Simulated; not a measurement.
## Geometry relaxation of CdS

System: CdS (P3₁21, 6 atoms in the cell).
Method: DFT PBE, scalar-relativistic, plane waves, PAW, no spin polarisation.

The structure was made by swapping elements on the sites of another compound; it need not be a known phase. It belongs to a series of runs on one base structure; here: Hg -> Cd, Te -> S on all its sites, cell and atoms relaxed. Figures and captions count atoms from 1; the log counts them from 0 in places.

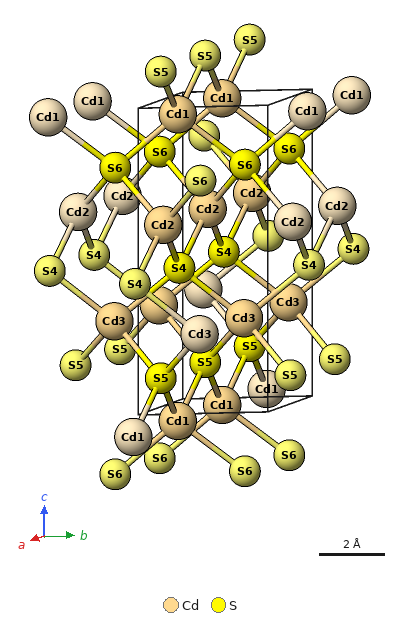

The input geometry (ball-and-stick view of the cell of the calculation, repeated 2 × 1 × 1, seen slightly off an axis; neighbours outside the cell are drawn fainter; atoms are numbered from 1 in the order of the input). Near neighbours in the crystal (not all of them lie inside the picture): Cd has 4 S at 2.57 to 2.63 Å; S has 4 Cd at 2.57 to 2.63 Å.

**Key numbers**

| quantity | value |
| --- | --- |
| outcome | converged |
| space group (tolerance 0.01 Å) | P3₁21 (152) |
| electrons treated | 78 |
| free energy | −27472.8010 eV |
| Fermi energy | 8.338 eV |
| gap on the k-point mesh | 0.54 eV |
| pressure | 0.01 GPa |
| final volume | 138.11 Å³ |
| largest force (length of the vector) at the end | 0.003 eV/Å |
| final cell | a = 4.079 Å, b = 4.079 Å, c = 9.585 Å, α = 90.00°, β = 90.00°, γ = 120.00° |
| hardware | 1 thread of Intel Xeon @ 2.90GHz (Ice Lake), 192 GiB of memory available, shared host |
| wall time | 94 s |
| peak memory | 0.64 GiB |

**Input file**
```yaml
crystal:
  lattice:
    - [4.0811063841, 0.0, 0.0]
    - [-2.040553192, 3.5343418042, 0.0]
    - [0.0, 0.0, 9.5815343197]
  atoms:
    - { symbol: Cd, position: [0.4641678299, 0.4641678299, 0.0] }
    - { symbol: Cd, position: [0.0, 0.5358321701, 0.6666666667] }
    - { symbol: Cd, position: [0.5358321701, 0.0, 0.3333333333] }
    - { symbol: S, position: [0.483408043, 0.483408043, 0.5] }
    - { symbol: S, position: [0.0, 0.516591957, 0.1666666667] }
    - { symbol: S, position: [0.516591957, 0.0, 0.8333333333] }
basis:
  ecutwfc: 420
kpoints:
  mp_grid: { grid: [12, 12, 4] }
hamiltonian:
  xc: pbe
scf:
  occupations: { method: gaussian, width: 0.02 }
output:
  forces: true
  stress: true
  eigenvalues: true
  write_density: true
  write_potential: true
  elf: true
  volumetric_format: npy
relax:
  adjacent_minimum: "off"
  f_tol: 0.01
  max_steps: 60
  cell: { stress_tol: 0.1 }
```

Run as:
```bash
dft run input.yaml --threads 1 --pin off --max-ram 2560MiB --backend cpu --events-out ev --progress --plain --runs-dir out
```

**Output**
```
Engine: dft, x86_64-unknown-linux-gnu
Pseudopotentials: kind: paw
Pseudopotential: Cd, paw, valence charge 20, recommended cutoff 420 eV (normal), Cd.paw
Pseudopotential: S, paw, valence charge 6, recommended cutoff 420 eV (normal), S.paw
Functional definition: PBE
  parameter kappa = 0.804
  parameter beta = 0.06672455060314922
  exchange = pbe_x(kappa = kappa, mu = beta*pi^2/3)
  correlation = pbe_c(beta = beta)
Crystal: 6 atoms, lattice volume = 138.204 Å³
Basis set: ecut = 420 eV, 2697 PW (Γ), exchange–correlation on 60×60×144 points (8 copies of the dense FFT grid, shifted against one another)
Bands: 47, of which v1, the nominal top of the filled ones, is band 39 counted from 1 (38 counted from 0)
Symmetry: 6 space group operations
Space group: P3121 (ITA 152), of the structure as read, at distance tolerance 5.2e-5 Å
k-points: 69 of 576 (time reversal used)
Non-local potential: Cd, projectors of the file, l = 0: 3, l = 1: 2, l = 2: 2, l = 3: 1
Non-local potential: S, projectors of the file, l = 0: 2, l = 1: 2, l = 2: 2
PAW form: soft (Blöchl's): semilocal exchange-correlation on the pseudo side does not see the compensation charge
PAW one-centre angular grid: Cd, 590 points (default); XC on 64 Gauss nodes
PAW one-centre angular grid: S, 110 points (default); XC on 64 Gauss nodes
Initial density: superposition of atomic densities (neutral atoms: chi_scale 0, normalization atom), corrected by the library's trained network
Initial wavefunctions: pseudopotential atomic-orbital guess
Functional: x = pbe(κ = 0.804, μ = 0.2195149727645171), c = pbe(β = 0.06672455060314922)
SCF iter   1: F=—  HF=-27472.798321 eV  |F-HF|=—  |Δ(HF+E_count)|=         —  Δρ=9.02e-4  dr2=1.03e-3  ethr=1.77e-3  ⟨swp⟩=7.2  Hψ=12402  notcnv=0  defer=4
preconditioner: auto → Resta (q_TF=auto, 2.480 Å⁻¹)  ε∞=5.3  [insulator: Δε(μ)=0.532 eV  Ē_g=11.153 eV  σ=0.020 eV  W_gap=1.00  n_scr=36 (ndim 8)  ℏωp=23.2 eV  f_vac=0.000  D(μ)=0.00/eV (n_scr^D=0)  ε∞_Penn≈5.3]
SCF iter   2: F=—  HF=-27472.800648 eV  |F-HF|=—  |Δ(HF+E_count)|=   2.33e-3  Δρ=5.58e-4  dr2=4.24e-4  ethr=1.32e-6  ⟨swp⟩=3.0  Hψ=7010  notcnv=0  defer=112
SCF iter   3: F=—  HF=-27472.800787 eV  |F-HF|=—  |Δ(HF+E_count)|=   1.39e-4  Δρ=2.25e-4  dr2=5.81e-5  ethr=5.43e-7  ⟨swp⟩=2.0  Hψ=4915  notcnv=0  defer=112
SCF iter   4: F=—  HF=-27472.800886 eV  |F-HF|=—  |Δ(HF+E_count)|=   9.93e-5  Δρ=8.40e-5  dr2=9.89e-6  ethr=7.45e-8  ⟨swp⟩=3.0  Hψ=5555  notcnv=0  defer=112
SCF iter   5: F=—  HF=-27472.800888 eV  |F-HF|=—  |Δ(HF+E_count)|=   2.65e-6  Δρ=2.78e-5  dr2=9.81e-7  ethr=1.27e-8  ⟨swp⟩=2.0  Hψ=4915  notcnv=0  defer=112
SCF iter   6: F=-27472.800889 eV  HF=-27472.800889 eV  |F-HF|=5.70e-8  |Δ(HF+E_count)|=   2.14e-7  Δρ=8.57e-6  dr2=9.03e-8  ethr=1.28e-10  ⟨swp⟩=10.4  Hψ=21724  notcnv=0
SCF 1 converged in 6 iterations: F = -27472.800889 eV  dr2 = 9.03e-8
  greatest PAW one-centre occupation: 1.000 electrons in one spin orbital (limit 2), on the Cd atom at site 2 (counted from 0), in its partial waves of l = 0
relax step   1: F+E_penalty+E_count = -27472.80088873 eV  Δ(F+E_penalty+E_count) = +0.000e0 eV  max|allowed force component| = 1.361e-2 eV/Å  Δτ_max = 0.0000 Å  P = -0.050 GPa  Ω = 138.204 Å³  (6 SCF iters, dr2 threshold 1.00e-7 eV, accepted)
Crystal: 6 atoms, lattice volume = 138.107 Å³
Initial density: handed on by an earlier stage of this run
Initial wavefunctions: those handed on with the density
iter 1 solved again at ethr=2.70e-8 eV; its pass at ethr=3.10e-3 eV (dr2=2.11e-5 eV) is discarded
SCF iter   1: F=—  HF=-27472.800942 eV  |F-HF|=—  |Δ(HF+E_count)|=         —  Δρ=1.54e-4  dr2=1.81e-5  ethr=2.70e-8  ⟨swp⟩=3.0  Hψ=14505  notcnv=0
preconditioner: auto → Resta (q_TF=auto, 2.480 Å⁻¹)  ε∞=5.3  [insulator: Δε(μ)=0.537 eV  Ē_g=11.156 eV  σ=0.020 eV  W_gap=1.00  n_scr=36 (ndim 8)  ℏωp=23.2 eV  f_vac=0.000  D(μ)=0.00/eV (n_scr^D=0)  ε∞_Penn≈5.3]
SCF iter   2: F=—  HF=-27472.801030 eV  |F-HF|=—  |Δ(HF+E_count)|=   8.82e-5  Δρ=8.65e-5  dr2=6.52e-6  ethr=2.32e-8  ⟨swp⟩=1.0  Hψ=3243  notcnv=0
SCF iter   3: F=—  HF=-27472.801025 eV  |F-HF|=—  |Δ(HF+E_count)|=   5.37e-6  Δρ=1.45e-5  dr2=3.02e-7  ethr=8.35e-9  ⟨swp⟩=1.0  Hψ=3243  notcnv=0
SCF iter   4: F=—  HF=-27472.801025 eV  |F-HF|=—  |Δ(HF+E_count)|=   3.94e-8  Δρ=5.57e-6  dr2=3.58e-8  ethr=3.87e-10  ⟨swp⟩=2.0  Hψ=5312  notcnv=0
SCF iter   5: F=-27472.801025 eV  HF=-27472.801025 eV  |F-HF|=2.47e-9  |Δ(HF+E_count)|=   1.06e-8  Δρ=1.66e-6  dr2=3.07e-9  ethr=1.48e-11  ⟨swp⟩=7.1  Hψ=16613  notcnv=0
SCF 2 converged in 5 iterations: F = -27472.801025 eV  dr2 = 3.07e-9
relax step   2: F+E_penalty+E_count = -27472.80102517 eV  Δ(F+E_penalty+E_count) = -1.364e-4 eV  max|allowed force component| = 2.870e-3 eV/Å  Δτ_max = 0.0037 Å  P = +0.005 GPa  Ω = 138.107 Å³  energy of the carried Pulay correction = +2.443e-5 eV  (5 SCF iters, dr2 threshold 1.16e-8 eV, accepted)
Initial wavefunctions: pseudopotential atomic-orbital guess (no wavefunctions were taken with the density)
iter 1 solved again at ethr=1.06e-7 eV; its pass at ethr=3.10e-3 eV (dr2=8.26e-5 eV) is discarded
SCF iter   1: F=—  HF=-27472.800935 eV  |F-HF|=—  |Δ(HF+E_count)|=         —  Δρ=2.10e-6  dr2=3.32e-9  ethr=1.06e-7  ⟨swp⟩=3.0  Hψ=21318  notcnv=0
eigensolver tolerance schedule: the retry pair's looser diagonalisation over-reported the residual by 24865.31 of it (diagonalisation noise at 5.66 of the residual, at the tolerance the schedule requests for it); recorded, not acted on — ethr = c·dr2/N_el stays at c = 1.0e-1
SCF iter   2: F=—  HF=-27472.801009 eV  |F-HF|=—  |Δ(HF+E_count)|=   7.42e-5  Δρ=1.26e-6  dr2=1.56e-9  ethr=4.26e-12  ⟨swp⟩=3.0  Hψ=6384  notcnv=0
SCF iter   3: F=—  HF=-27472.801009 eV  |F-HF|=—  |Δ(HF+E_count)|=   1.67e-9  Δρ=4.62e-7  dr2=2.74e-10  ethr=2.00e-12  ⟨swp⟩=2.0  Hψ=5106  notcnv=0
SCF iter   4: F=-27472.801009 eV  HF=-27472.801009 eV  |F-HF|=7.28e-12  |Δ(HF+E_count)|=  5.09e-11  Δρ=2.51e-7  dr2=5.57e-11  ethr=1.00e-12  ⟨swp⟩=6.1  Hψ=13733  notcnv=0
SCF 3 converged in 4 iterations: F = -27472.801009 eV  dr2 = 5.57e-11
relax step   3: F+E_penalty+E_count = -27472.80100894 eV  Δ(F+E_penalty+E_count) = +1.623e-5 eV  max|allowed force component| = 2.874e-3 eV/Å  Δτ_max = 0.0000 Å  P = +0.006 GPa  Ω = 138.107 Å³  stress off target by 6.96e-3 GPa  SCF on the basis re-selected at this cell (its energy is not comparable with the rows above)  (4 SCF iters)
```

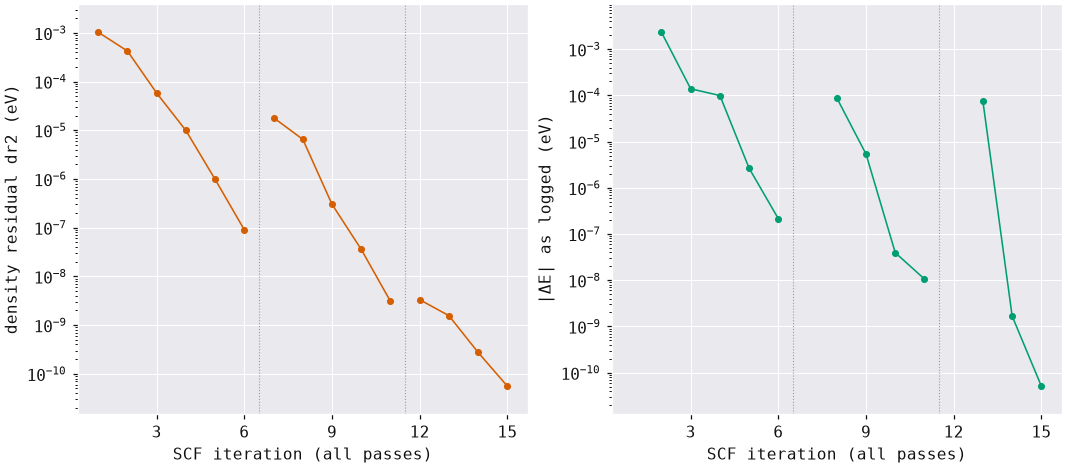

Convergence of the self-consistent field: density residual dr2 and size of the energy change against the SCF iteration. The dotted lines part the SCF passes of the relaxation: geometry steps, rejected trials and re-solves on a re-selected basis. The passes take 6, 5 and 4 iterations.

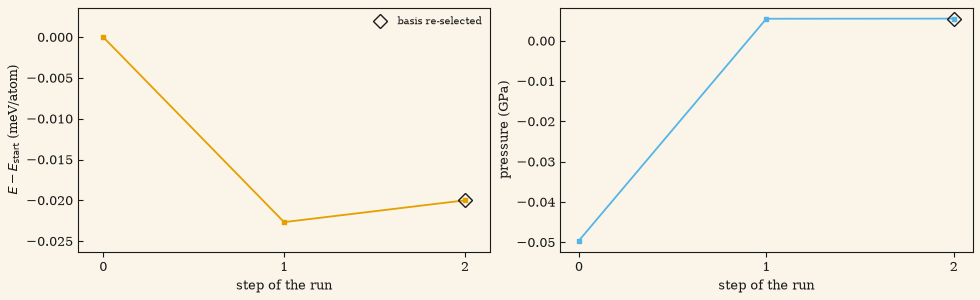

Progress of the relaxation, step by step (the first geometry is step 0 here and step 1 in the log). The energy falls by next to nothing (0.0 meV per atom) in 1 geometry step. Largest force component: 0.014 eV/Å at the start, 0.0029 eV/Å at the end. Pressure: −0.05 GPa at the start and 0.01 GPa at the end. No atom moves by more than 0.005 Å relative to the cell. Cell: a = b 4.081 → 4.079 Å (−0.1 %), c 9.582 → 9.585 Å (0.0 %). Volume −0.1 %. The space group stays P3_121 (No. 152). A last SCF at the same geometry on a re-selected plane-wave basis shifts the energy by +0.0 meV per atom. (Atoms are counted from 1 in the order of the input.)

```
basis re-selected at this cell: Δ(F+E_penalty+E_count) = +1.623e-5 eV, ΔP = +0.000 GPa vs the last step (what re-selecting the basis moved, of the pressure what is left beyond the Pulay correction that the steps carried, after the strain that the cell walked since its last selection, with what the two solves' SCF thresholds leave and, on support functions, any second-order correction that the steps lacked; it is no measure of the basis error at this ecutwfc). This SCF's stress stands 6.96e-3 GPa from its target on what of the cell is left free (relax.cell.stress_tol is 1.00e-1 GPa) and its largest allowed force component is 2.87e-3 eV/Å (relax.f_tol is 1.00e-2 eV/Å): within both
SCF converged after 4 iterations
Free energy (F): -27472.801009 eV
Harris-Foulkes:  -27472.801009 eV  (|F-HF|=7.28e-12)
Internal energy: -27472.801009 eV  (E = F + TS)
E sigma→0 (E₀):  -27472.801009 eV
Fermi energy:    8.337737 eV
--- Per-component energies (eV) ---
  E_band       = -1447.573293
  E_kinetic    = 1832.345375
  E_local      = -11393.190533  (includes V_loc(G=0)·N_el)
  E_nonlocal   = 187.293929
  E_hartree    = 5244.405087
  E_xc         = -820.048468
  E_vxc        = -925.191772  (∫ρ·V_xc dr)
  E_paw        = -14052.230218  (= ΣΔE_a)
  E_vpaw       = -1637.640313  (= ΣTr[D̂ρ^β])
  E_aug_tail   = 0.000044  (compensation charges beyond the density's cutoff)
  E_ewald      = -8471.376226
  E_smearing   = -0.000000  (= −TS)
  E_closure    = -0.000000  (closes the sum)
  Σ components = -27472.801009   (vs F -27472.801009, Δ=0.00e0)
--- Forces (eV/Å), atoms counted from 1 ---
  atom   1  Cd     0.00143706     0.00248906    -0.00000000
  atom   2  Cd     0.00143706    -0.00248906     0.00000000
  atom   3  Cd    -0.00287412     0.00000000     0.00000000
  atom   4  S      0.00126347     0.00218839    -0.00000000
  atom   5  S      0.00126347    -0.00218839    -0.00000000
  atom   6  S     -0.00252693     0.00000000     0.00000000
  max |Σ_I F_I| component: 1.39e-16 eV/Å
--- Stress (GPa, compression-positive) ---
        0.006959       0.000000       0.000000
        0.000000       0.006959      -0.000000
        0.000000      -0.000000       0.002642
  P = ⅓ Tr σ = 0.0055 GPa (0.055 kbar)
--- Band table (eV; the first three rows and the last of 69) ---
  k-point 0: bands = ["-93.5443", "-93.5442", "-93.5442", "-54.6449", "-54.6449", "-54.6448", "-54.6091", "-54.6091", "-54.6084", "-54.5933", "-54.5933", "-54.5932", "-4.5148", "-3.8936", "-3.8936", "0.0945", "0.0945", "0.2783", "0.2943", "0.2943", "0.4325", "0.4443", "0.4446", "0.4446", "0.4636", "0.4781", "0.4781", "0.5301", "0.6042", "0.6042", "4.2904", "4.2904", "6.2932", "7.4290", "7.4290", "7.5830", "7.6085", "7.6085", "7.6889", "8.6061", "11.3748", "11.3748", "14.0194", "14.0194", "15.0086", "15.0086", "15.8674"]
  k-point 1: bands = ["-93.5443", "-93.5443", "-93.5442", "-54.6449", "-54.6449", "-54.6448", "-54.6093", "-54.6088", "-54.6084", "-54.5933", "-54.5933", "-54.5932", "-4.4649", "-4.1178", "-3.7153", "0.0119", "0.2104", "0.2538", "0.2829", "0.3167", "0.4209", "0.4221", "0.4339", "0.4521", "0.4526", "0.4672", "0.5124", "0.5306", "0.5679", "0.6558", "3.7356", "5.0775", "6.3847", "7.0108", "7.1328", "7.4318", "7.4958", "7.5833", "7.9383", "9.2558", "10.8843", "11.5929", "13.6584", "14.6778", "14.9047", "15.3681", "15.8553"]
  k-point 2: bands = ["-93.5443", "-93.5443", "-93.5442", "-54.6450", "-54.6448", "-54.6448", "-54.6093", "-54.6086", "-54.6086", "-54.5933", "-54.5932", "-54.5932", "-4.3237", "-4.3237", "-3.6465", "-0.0181", "0.2359", "0.2983", "0.2983", "0.3326", "0.3326", "0.4319", "0.4319", "0.4440", "0.4440", "0.4737", "0.5258", "0.5427", "0.5427", "0.6866", "3.5300", "5.9874", "5.9874", "6.7344", "6.7344", "7.4306", "7.5382", "7.5382", "8.0694", "10.1397", "10.1397", "11.6412", "13.5507", "15.1216", "15.2761", "15.5608", "15.5608"]
  k-point 68: bands = ["-93.5443", "-93.5442", "-93.5442", "-54.6452", "-54.6452", "-54.6451", "-54.6090", "-54.6090", "-54.6087", "-54.5935", "-54.5935", "-54.5935", "-3.7626", "-3.7626", "-3.7411", "0.0413", "0.3389", "0.3389", "0.3569", "0.3751", "0.3751", "0.4252", "0.4976", "0.4976", "0.5705", "0.5705", "0.6215", "0.8036", "1.0066", "1.0066", "3.6875", "4.5403", "4.5403", "5.4501", "5.4501", "5.7749", "5.7749", "6.5626", "7.4521", "11.6629", "11.6629", "11.6921", "13.1514", "13.3640", "13.3640", "14.0292", "15.7254"]
--- Relaxed structure (2 steps of the walk, 2 accepted, 1 SCFs on fresh bases) ---
  F+E_penalty+E_count = -27472.80100894 eV   max|allowed force component| = 2.874e-3 eV/Å   (the final SCF, on the basis selected at the relaxed cell)
  cell:  # Å, volume = 138.1071 Å³
    - [4.0790161887874286, -2.8852745444522412e-11, -1.0006090959334343e-19]
    - [-2.039508094368727, 3.532531641952321, 7.504568219506568e-20]
    - [-2.349208643664147e-19, 6.781581214206357e-20, 9.584609144001957]
  atoms:
    - { symbol: Cd, position: [0.46441926037016, 0.4644192603701601, 3.4322615141957174e-21] }
    - { symbol: Cd, position: [5.554314708154978e-17, 0.5355807396298399, 0.6666666666666666] }
    - { symbol: Cd, position: [0.5355807396298399, -3.5354498961649435e-20, 0.3333333333333333] }
    - { symbol: S, position: [0.4843180089574185, 0.4843180089574185, 0.5] }
    - { symbol: S, position: [5.551915019383081e-17, 0.5156819910425816, 0.16666666666666666] }
    - { symbol: S, position: [0.5156819910425814, -1.2488811730068003e-20, 0.8333333333333333] }
```

**Trajectory as extended XYZ (Å, eV, eV/Å), 3 frames, from step=1 to step=3**
```
6
Lattice="4.0811 0.0000 0.0000 -2.0406 3.5343 0.0000 0.0000 0.0000 9.5815" Properties=species:S:1:pos:R:3:forces:R:3 step=1 energy=-27472.80089 pressure_GPa=-0.05
Cd    0.9472    1.6405    0.0000   -0.0005  -0.0008   0.0000
Cd   -1.0934    1.8938    6.3877   -0.0005   0.0008   0.0000
Cd    2.1868    0.0000    3.1938    0.0010   0.0000   0.0000
S     0.9864    1.7085    4.7908    0.0068   0.0118   0.0000
S    -1.0541    1.8258    1.5969    0.0068  -0.0118   0.0000
S     2.1083    0.0000    7.9846   -0.0136   0.0000   0.0000
6
Lattice="4.0790 0.0000 0.0000 -2.0395 3.5325 0.0000 0.0000 0.0000 9.5846" Properties=species:S:1:pos:R:3:forces:R:3 step=2 energy=-27472.80103 pressure_GPa=0.01
Cd    0.9472    1.6406    0.0000    0.0014   0.0025   0.0000
Cd   -1.0923    1.8920    6.3897    0.0014  -0.0025   0.0000
Cd    2.1846    0.0000    3.1949   -0.0029   0.0000   0.0000
S     0.9878    1.7109    4.7923    0.0013   0.0022   0.0000
S    -1.0517    1.8217    1.5974    0.0013  -0.0022   0.0000
S     2.1035    0.0000    7.9872   -0.0025   0.0000   0.0000
6
Lattice="4.0790 0.0000 0.0000 -2.0395 3.5325 0.0000 0.0000 0.0000 9.5846" Properties=species:S:1:pos:R:3:forces:R:3 step=3 energy=-27472.80101 pressure_GPa=0.01
Cd    0.9472    1.6406    0.0000    0.0014   0.0025   0.0000
Cd   -1.0923    1.8920    6.3897    0.0014  -0.0025   0.0000
Cd    2.1846    0.0000    3.1949   -0.0029   0.0000   0.0000
S     0.9878    1.7109    4.7923    0.0013   0.0022   0.0000
S    -1.0517    1.8217    1.5974    0.0013  -0.0022   0.0000
S     2.1035    0.0000    7.9872   -0.0025   0.0000   0.0000
```

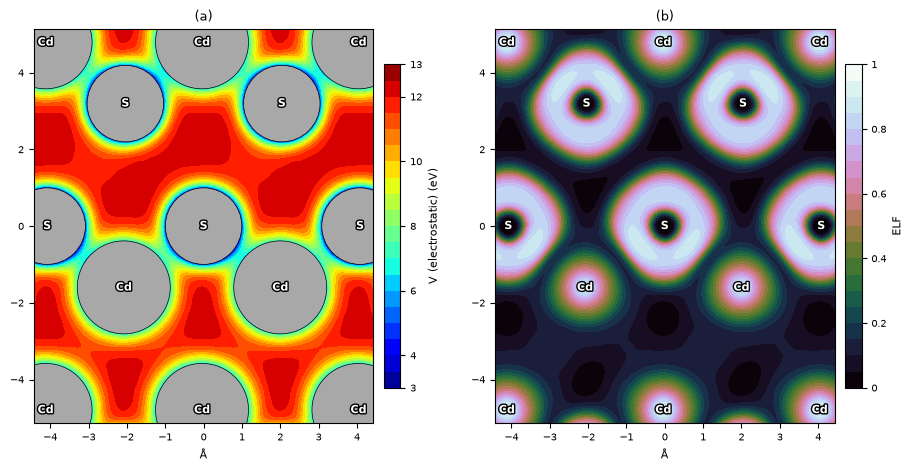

(a) electrostatic potential (local pseudopotential plus Hartree) felt by an electron; (b) ELF on the (010) plane of the conventional cell. Grey discs, where drawn, cover atomic cores. The section cuts through Cd and S sites. Cd–S (2.57 Å): the ELF is about 0.35 at the midpoint. Cd–S (2.63 Å): the ELF peaks at about 0.90 in the valence shell of S, 0.8 Å from its nucleus, and drops to about 0.15 between the two atoms. The strong features right at Cd lie inside the PAW spheres (semicore, d or f shells) and say nothing about bonding. Outside the cores the potential energy rises away from the atoms and is highest about 2.2 Å from the nearest atoms; outside the discs it spans about 9 eV, and its zero is arbitrary. The plotted fields are those of the smooth pseudo-waves, so they aren't physical inside the PAW spheres.

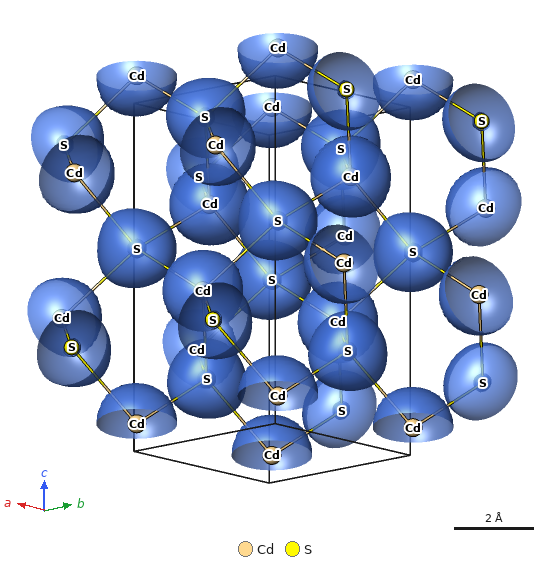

Isosurface of the valence charge density (pseudo) at 0.5 e/Å³ (blue), seen at an oblique angle. Sticks mark near contacts. The outline is the cell set on symmetry axes. At this value the density breaks into separate islands; it holds about 80 % of the electrons treated as valence (semicore included). It is pinched off along the Cd–S (2.57 Å) and Cd–S (2.63 Å) contacts. On the grid the lowest density along these lines, outside the cores, is 0.39 e/Å³ (Cd–S, 2.57 Å) and 0.34 e/Å³ (Cd–S, 2.63 Å).
